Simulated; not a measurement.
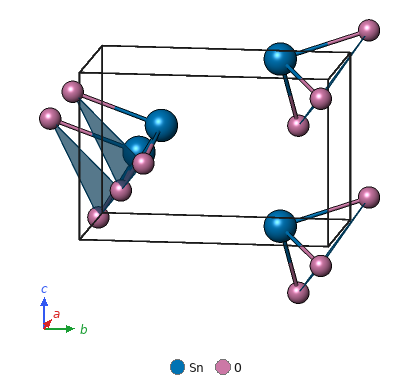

Crystal structure, polyhedral style, seen from a general direction. One conventional unit cell is outlined, and atoms on its boundary appear in each equivalent place. Some atoms of the next cells are drawn as well. Cell: a = 3.338 Å, b = 5.670 Å, c = 3.841 Å, α = 90.00°, β = 90.00°, γ = 90.00°.

The structure is one of SnO. Its lattice is primitive orthorhombic, its space group Pmn2_1 (No. 31). The cell has 4 atoms, namely 2 Sn, 2 O. Sn bonds to three O in a trigonal pyramidal arrangement at about 2.1 Å. O sits among three Sn in a trigonal pyramidal arrangement at about 2.1 Å. The contacts within bonding distance build SnO layers parallel to (010).

The cell started as a structure listed in the Materials Project. It was relaxed at fixed volume with DFT PBE+D3(BJ), scalar-relativistic, plane waves, PAW.

The PBE+D3(BJ) fixed-volume relaxation behind this (4 atoms in its input) needed 2 min of wall time on one thread (processor not recorded). The program was a development build.
